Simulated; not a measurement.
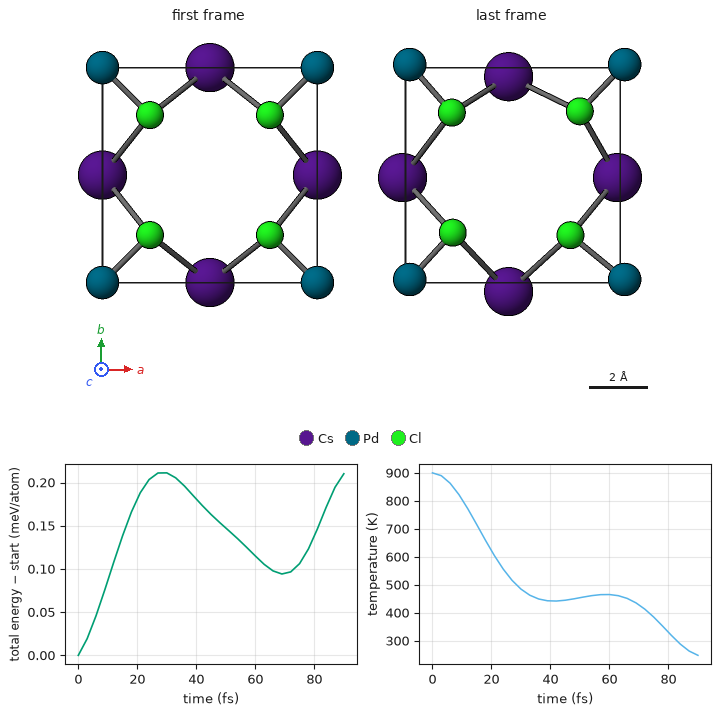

First-principles dynamics of a 7-atom cell of Cs2PdCl4 (set up in P4/mmm), 90 fs long. Style: ball-and-stick. Shown: the simulation cell, along the c axis. Bonds to atoms that aren't drawn are left out.

All numbers below come from an electronic-structure code, DFT, PAW plane waves, PBE. Settings: plane-wave cutoff 420 eV; k-point mesh 2 × 2 × 3; cold smearing 0.15 eV; constant energy (NVE); velocities drawn for 900 K; time step 3 fs.

Input
```yaml
crystal:
  lattice:
    - [7.460799, 0.0, 0.0]
    - [0.0, 7.460799, 0.0]
    - [0.0, 0.0, 4.707593]
  atoms:
    - { symbol: Cs, position: [0.0, 0.5, 0.5] }
    - { symbol: Cs, position: [0.5, 0.0, 0.5] }
    - { symbol: Pd, position: [0.0, 0.0, 0.0] }
    - { symbol: Cl, position: [0.221, 0.221, 0.0] }
    - { symbol: Cl, position: [0.779, 0.221, 0.0] }
    - { symbol: Cl, position: [0.779, 0.779, 0.0] }
    - { symbol: Cl, position: [0.221, 0.779, 0.0] }
kpoints:
  mp_grid: { grid: [2, 2, 3] }
magnetization:
  spin_polarized: false
scf:
  occupations: { method: cold, width: 0.15 }
hamiltonian:
  pseudopotentials: { kind: paw }
  xc: pbe
basis:
  ecutwfc: 420
md:
  timestep: 3.0
  n_steps: 30
  ensemble: nve
  temperature: 900.0
  initial_velocities: maxwell_boltzmann
  seed: 609582
```

Launched with:
```bash
dft run input.yaml --threads 2 --pin off --max-ram 2560MiB --backend cpu --events-out ev --progress --plain --runs-dir out
```

> How well is the energy conserved, and can the run be trusted?

The total energy stays between 0 and 0.21 meV per atom of its start. A straight-line fit has a slope that amounts to +0.049 meV per atom over 90 fs (under 0.1 % of the mean kinetic energy), and the ripple about it is 0.3 % of the kinetic energy's fluctuation. With a drift under 2 % and a ripple under 7 %, the integration is accurate. Over the second half the temperature averages 397 K (spread ±75 K). The first frame carries almost no forces, so kinetic energy first flows into potential energy: the temperature drops from 900 to 442 K within 42 fs, and without a thermostat its mean stays below the start. The potential energy still changes at the end, so equilibrium isn't shown. The potential energy in the second half lies on average 55.8 meV per atom above the first frame.

Run time: the run behind this (7 atoms in its input) took 1.8 min on 2 threads of Arm Neoverse N1, with a peak memory of 0.55 GiB. The host was shared with other jobs. The program was a development build.
